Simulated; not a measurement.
## GW calculation, with input and output: BN

BN (P6₃/mmc, 4 atoms in the cell), computed with G0W0 on PBE, plane waves, PAW, no spin polarisation.

The structure derives from an entry of the Crystallography Open Database. The geometry comes from this level: r2scan-rvv10. It belongs to a series of runs on one base structure; here: bands and screening cutoff. Figures and captions count atoms from 1; the log counts them from 0 in places.

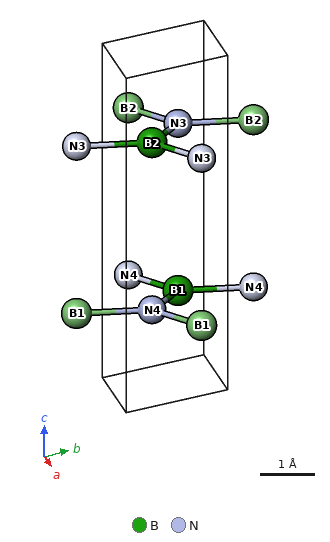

**Figure 1.** The structure (ball-and-stick view of the cell of the calculation, seen slightly off an axis; neighbours outside the cell are drawn fainter; atoms are numbered from 1 in the order of the input). Near neighbours in the crystal (not all of them lie inside the picture): B has 3 N at 1.44 Å; N has 3 B at 1.44 Å.

## Key numbers

- outcome: converged
- space group (tolerance 0.01 Å): P6₃/mmc (194)
- electrons treated: 16
- free energy: −1084.7903 eV
- Fermi energy: 4.957 eV
- gap on the k-point mesh: 4.27 eV
- quasiparticle gap on the mesh: 5.64 eV
- hardware: 2 threads of Arm Neoverse V2, 24 GiB of memory available, shared host
- wall time: 4.8 s (CPU time 8.7 s)
- peak memory: 0.26 GiB

## Remarks

The GW levels are not extrapolated in basis or mesh.

## Input file
```yaml
crystal:
  lattice:
    - [2.5005826212, 0.0, 0.0]
    - [-1.2502913106, 2.1655680743, 0.0]
    - [0.0, 0.0, 6.5236378854]
  atoms:
    - { symbol: B, position: [0.3333333333, 0.6666666667, 0.25] }
    - { symbol: B, position: [0.6666666667, 0.3333333333, 0.75] }
    - { symbol: "N", position: [0.3333333333, 0.6666666667, 0.75] }
    - { symbol: "N", position: [0.6666666667, 0.3333333333, 0.25] }
kpoints:
  mp_grid: { grid: [6, 6, 2] }
hamiltonian:
  xc: pbe
scf:
  occupations: { method: fixed }
gw:
  n_empty_bands: 57
  ecut_chi: 80
  qp_bands: [v2, c2]
  qp_kpoints: band_edges
  screening: { model: contour_deformation }
```

Launched with:
```bash
dft run input.yaml --threads 2 --pin off --max-ram 3686MiB --backend cpu --events-out ev --progress --plain --runs-dir out
```

## Output
```
Engine: dft, aarch64-unknown-linux-gnu
Pseudopotentials: kind: paw
Pseudopotential: B, paw, valence charge 3, recommended cutoff 420 eV (normal), B.paw
Pseudopotential: N, paw, valence charge 5, recommended cutoff 420 eV (normal), N.paw
Functional definition: PBE
  parameter kappa = 0.804
  parameter beta = 0.06672455060314922
  exchange = pbe_x(kappa = kappa, mu = beta*pi^2/3)
  correlation = pbe_c(beta = beta)
Crystal: 4 atoms, lattice volume = 35.327 Å³
Basis set: ecut = 420 eV, 687 PW (Γ)
Bands: 12, of which v1, the nominal top of the filled ones, is band 8 counted from 1 (7 counted from 0)
Symmetry: 24 space group operations
Space group: P63/mmc (ITA 194), of the structure as read, at distance tolerance 3.3e-5 Å
k-points: 14 of 72
Non-local potential: B, projectors of the file, l = 0: 2, l = 1: 2, l = 2: 1
Non-local potential: N, projectors of the file, l = 0: 2, l = 1: 2, l = 2: 1
PAW form: soft (Blöchl's): semilocal exchange-correlation on the pseudo side does not see the compensation charge
PAW one-centre angular grid: B, 110 points (default); XC on 64 Gauss nodes
PAW one-centre angular grid: N, 110 points (default); XC on 64 Gauss nodes
Initial density: superposition of atomic densities (neutral atoms: chi_scale 0, normalization atom), corrected by the library's trained network
Initial wavefunctions: pseudopotential atomic-orbital guess
Functional: x = pbe(κ = 0.804, μ = 0.2195149727645171), c = pbe(β = 0.06672455060314922)
SCF iter   1: F=—  HF=-1084.788828 eV  |F-HF|=—  |Δ(HF+E_count)|=         —  Δρ=1.39e-3  dr2=1.46e-4  ethr=1.77e-3  ⟨swp⟩=4.8  Hψ=852  notcnv=0  defer=24
preconditioner: auto → none  [insulator: Δε(μ)=4.264 eV  Ē_g=15.922 eV  n_scr=4 (ndim 8)  ℏωp=25.0 eV  f_vac=0.017  ε∞_Penn≈3.5]
SCF iter   2: F=—  HF=-1084.789924 eV  |F-HF|=—  |Δ(HF+E_count)|=   1.10e-3  Δρ=7.19e-4  dr2=3.20e-5  ethr=9.10e-7  ⟨swp⟩=2.1  Hψ=413  notcnv=0  defer=28
SCF iter   3: F=—  HF=-1084.790282 eV  |F-HF|=—  |Δ(HF+E_count)|=   3.59e-4  Δρ=2.56e-4  dr2=1.19e-5  ethr=2.00e-7  ⟨swp⟩=2.0  Hψ=308  notcnv=0  defer=28
iter 4 did not close the SCF: its close was put off for the readings that it lacked (scf_convergence_deferred on its scf_iter line)
SCF iter   4: F=-1084.790300 eV  HF=-1084.790300 eV  |F-HF|=2.82e-7  |Δ(HF+E_count)|=   1.78e-5  Δρ=1.93e-5  dr2=4.99e-8  ethr=7.47e-8  ⟨swp⟩=2.0  Hψ=274  notcnv=0  defer=28
iter 5 did not close the SCF: its close was put off for the readings that it lacked (scf_convergence_deferred on its scf_iter line)
SCF iter   5: F=-1084.790300 eV  HF=-1084.790300 eV  |F-HF|=3.47e-8  |Δ(HF+E_count)|=   2.81e-7  Δρ=6.32e-6  dr2=5.23e-9  ethr=3.12e-10  ⟨swp⟩=2.0  Hψ=270  notcnv=0  defer=28
SCF iter   6: F=-1084.790300 eV  HF=-1084.790300 eV  |F-HF|=9.32e-11  |Δ(HF+E_count)|=   3.83e-8  Δρ=5.26e-7  dr2=5.64e-11  ethr=3.27e-11  ⟨swp⟩=3.8  Hψ=781  notcnv=0
SCF 1 converged in 6 iterations: F = -1084.790300 eV  dr2 = 5.64e-11
  greatest PAW one-centre occupation: 0.798 electrons in one spin orbital (limit 2), on the N atom at site 3 (counted from 0), in its partial waves of l = 0
```

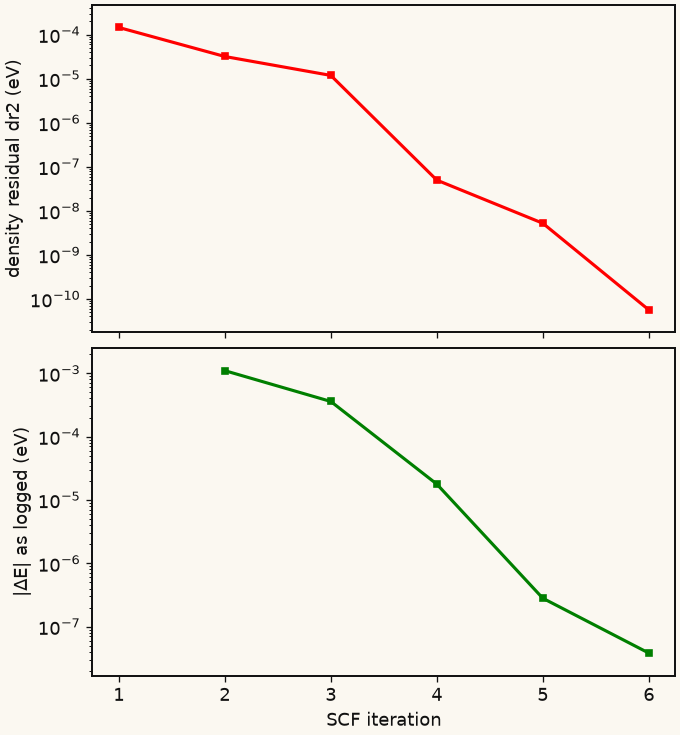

**Figure 2.** Convergence of the self-consistent field: density residual dr2 and size of the energy change against the SCF iteration. The residual falls at every step.

```
NSCF: frozen V_eff on 14 k-points
G₀W₀ screening: q 1/14
G₀W₀ screening: q 2/14 (q-point 11)
G₀W₀ screening: q 3/14 (q-point 12)
G₀W₀ screening: q 4/14 (q-point 3)
G₀W₀ screening: q 5/14 (q-point 4)
G₀W₀ screening: q 6/14 (q-point 5)
G₀W₀ screening: q 7/14 (q-point 6)
G₀W₀ screening: q 8/14 (q-point 9)
G₀W₀ screening: q 9/14 (q-point 10)
G₀W₀ screening: q 10/14 (q-point 7)
G₀W₀ screening: q 11/14 (q-point 8)
G₀W₀ screening: q 12/14 (q-point 13)
G₀W₀ screening: q 13/14 (q-point 14)
G₀W₀ screening: q 14/14 (q-point 2)
G₀W₀ self-energy: k 1/9
G₀W₀ self-energy: k 2/9
G₀W₀ self-energy: k 3/9
G₀W₀ self-energy: k 4/9
G₀W₀ self-energy: k 5/9
G₀W₀ self-energy: k 6/9
G₀W₀ self-energy: k 7/9
G₀W₀ self-energy: k 8/9
G₀W₀ self-energy: k 9/9
G₀W₀ screening: q 1/14
G₀W₀ screening: q 2/14 (q-point 11)
G₀W₀ screening: q 3/14 (q-point 12)
G₀W₀ screening: q 4/14 (q-point 3)
G₀W₀ screening: q 5/14 (q-point 4)
G₀W₀ screening: q 6/14 (q-point 5)
G₀W₀ screening: q 7/14 (q-point 6)
G₀W₀ screening: q 8/14 (q-point 9)
G₀W₀ screening: q 9/14 (q-point 10)
G₀W₀ screening: q 10/14 (q-point 7)
G₀W₀ screening: q 11/14 (q-point 8)
G₀W₀ screening: q 12/14 (q-point 13)
G₀W₀ screening: q 13/14 (q-point 14)
G₀W₀ screening: q 14/14 (q-point 2)
G₀W₀ self-energy: k 10/10
SCF converged after 6 iterations
Free energy (F): -1084.790300 eV
Harris-Foulkes:  -1084.790300 eV  (|F-HF|=9.32e-11)
Internal energy: -1084.790300 eV  (E = F + TS)
E sigma→0 (E₀):  -1084.790300 eV
Fermi energy:    4.957268 eV
--- Per-component energies (eV) ---
  E_band       = -34.674918
  E_kinetic    = 367.454514
  E_local      = -676.335460  (includes V_loc(G=0)·N_el)
  E_nonlocal   = 115.758053
  E_hartree    = 216.627192
  E_xc         = -184.599181
  E_vxc        = -229.045906  (∫ρ·V_xc dr)
  E_paw        = -413.703694  (= ΣΔE_a)
  E_vpaw       = -45.760878  (= ΣTr[D̂ρ^β])
  E_aug_tail   = 0.000197  (compensation charges beyond the density's cutoff)
  E_ewald      = -509.991921
  E_smearing   = -0.000000  (= −TS)
  E_closure    = 0.000000  (closes the sum)
  Σ components = -1084.790300   (vs F -1084.790300, Δ=0.00e0)
--- Band table (eV; the first three rows and the last of 14) ---
  k-point 0: bands = ["-12.8810", "-12.5448", "-1.3542", "0.9550", "3.6336", "3.6336", "3.6780", "3.6780", "10.3371", "15.4979", "16.5601", "16.5601"]
  k-point 1: bands = ["-12.7189", "-12.7189", "-0.3359", "-0.3359", "3.6560", "3.6560", "3.6560", "3.6560", "12.8027", "12.8027", "16.6302", "16.6302"]
  k-point 2: bands = ["-12.3419", "-12.0266", "-0.6101", "1.6140", "1.6533", "1.7026", "2.7337", "2.7916", "11.2362", "14.9348", "16.0012", "16.1284"]
  k-point 13: bands = ["-9.0294", "-9.0294", "-2.9559", "-2.9559", "-2.1959", "-2.1959", "4.9573", "4.9573", "9.6089", "9.6089", "16.9861", "16.9861"]
--- G₀W₀: contour deformation, 5 samples at zero and on the imaginary axis and 1 off it, 72 q-points, 57 empty bands' worth ---
  eigenvalues of the whole cell's RPA ε∞ on this k-mesh (on a slab, of 1 + 4πα/V) = 2.6159, 4.6341, 4.6341; static W/v taken at q = 0 is 0.257145
  bands read: the sum over 65 bands ends inside a degenerate multiplet in 7 slots, whose members it reads at an even weight; the widest, k=1: bands 63 to 66 (counted from 1) at 3/4 each
  gw.qp_kpoints: band_edges: 10 of 14 stored k-points solved, in 2 passes; an edge of the gap read off the rows below is read off those points alone
    valence top: of the k-points left out ik 4 came nearest to being solved in a further pass, in band 8 (counted from 1, as in the quasiparticle table): it holds the edge there only if its correction is more favourable than any solved in that band by at least 1.603 eV; those differ by 0.179 eV
    conduction bottom: of the k-points left out ik 4 came nearest to being solved in a further pass, in band 9 (counted from 1, as in the quasiparticle table): it holds the edge there only if its correction is more favourable than any solved in that band by at least 2.135 eV; those differ by 0.724 eV
    ik  band        ε_KS         Σx   Σc(E_QP)       V_xc       Z   E_QP_lin       E_QP  E_QP is
     0     7      3.6780   -23.6992     3.8412   -19.2350  0.7968     3.0509     3.0550  root
     0     8      3.6780   -23.6992     3.8412   -19.2350  0.7968     3.0509     3.0550  root
     0     9     10.3371    -5.1240    -3.9447    -9.4267  0.8381    10.6962    10.6950  root
     0    10     15.4979    -8.0495    -5.3956   -14.8086  0.7577    16.9208    16.8615  root
     1     7      3.6560   -23.6816     3.8461   -19.2073  0.7967     3.0236     3.0278  root
     1     8      3.6560   -23.6816     3.8461   -19.2073  0.7967     3.0236     3.0278  root
     1     9     12.8027    -6.6112    -4.3709   -11.7795  0.8135    13.6083    13.6001  root
     1    10     12.8027    -6.6112    -4.3709   -11.7795  0.8135    13.6083    13.6001  root
     2     7      2.7337   -23.4656     4.0190   -18.7297  0.7906     2.0109     2.0169  root
     2     8      2.7916   -23.5159     4.0079   -18.8041  0.7909     2.0819     2.0877  root
     2     9     11.2362    -5.0378    -4.0168    -9.4661  0.8349    11.6494    11.6478  root
     2    10     14.9348    -8.4955    -5.3997   -15.3418  0.7543    16.4424    16.3814  root
     3     7      2.7624   -23.4908     4.0135   -18.7669  0.7907     2.0461     2.0520  root
     3     8      2.7624   -23.4908     4.0135   -18.7669  0.7907     2.0461     2.0520  root
     3     9     13.3120    -6.9286    -4.4564   -12.3176  0.8054    14.2570    14.2445  root
     3    10     13.3120    -6.9286    -4.4564   -12.3176  0.8054    14.2570    14.2445  root
     6     7      3.4585   -19.2112     3.1229   -15.2931  0.7811     2.6547     2.6633  root
     6     8      4.5663   -20.6860     3.0904   -17.0096  0.7857     3.9765     3.9803  root
     6     9      9.2237    -5.7770    -4.1985   -10.8174  0.8214    10.0724    10.0656  root
     6    10     10.6994    -7.6525    -4.4331   -13.2909  0.8023    11.9228    11.9046  root
     7     7      4.0368   -19.9644     3.0934   -16.1807  0.7839     3.3408     3.3466  root
     7     8      4.0368   -19.9644     3.0934   -16.1807  0.7839     3.3408     3.3466  root
     7     9      9.7078    -6.4338    -4.1953   -11.5676  0.8167    10.6552    10.6462  root
     7    10      9.7078    -6.4338    -4.1953   -11.5676  0.8167    10.6552    10.6462  root
    10     7      3.1984   -18.7940     3.1041   -14.8568  0.7797     2.3553     2.3654  root
    10     8      4.5548   -20.6140     3.0299   -17.0128  0.7855     3.9797     3.9834  root
    10     9     10.1273    -6.2344    -4.4440   -11.6827  0.8107    11.1429    11.1315  root
    10    10     11.0790    -8.0511    -4.5000   -13.8218  0.7964    12.3716    12.3496  root
    11     7      3.8744   -19.6110     3.0382   -15.8607  0.7836     3.1560     3.1623  root
    11     8      3.8744   -19.6110     3.0382   -15.8607  0.7836     3.1560     3.1623  root
    11     9     10.4110    -7.0634    -4.3467   -12.4920  0.8071    11.5065    11.4929  root
    11    10     10.4110    -7.0634    -4.3467   -12.4920  0.8071    11.5065    11.4929  root
    12     7      4.8597   -20.3256     2.8899   -16.8804  0.7894     4.3012     4.3045  root
    12     8      4.8597   -20.3256     2.8899   -16.8804  0.7894     4.3012     4.3045  root
    12     9      9.8633    -6.6527    -4.4604   -12.1816  0.8080    10.9446    10.9319  root
    12    10      9.8633    -6.6527    -4.4604   -12.1816  0.8080    10.9446    10.9319  root
    13     7      4.9573   -20.6830     2.9381   -17.2121  0.7890     4.4214     4.4244  root
    13     8      4.9573   -20.6830     2.9381   -17.2121  0.7890     4.4214     4.4244  root
    13     9      9.6089    -6.1542    -4.4308   -11.5797  0.8121    10.6141    10.6036  root
    13    10      9.6089    -6.1542    -4.4308   -11.5797  0.8121    10.6141    10.6036  root
```

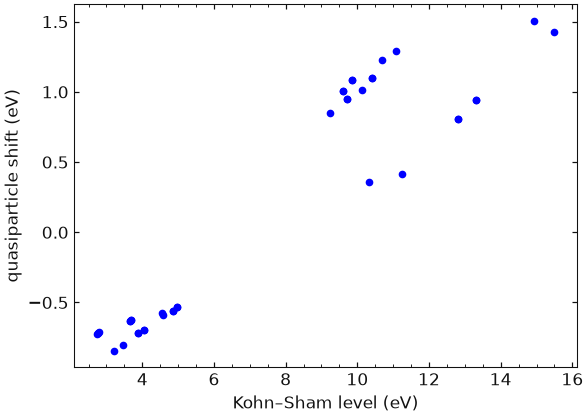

**Figure 3.** Quasiparticle corrections (linearised) against the Kohn–Sham levels, for the bands and k-points computed. On this mesh the gap goes from 4.27 to 5.64 eV.
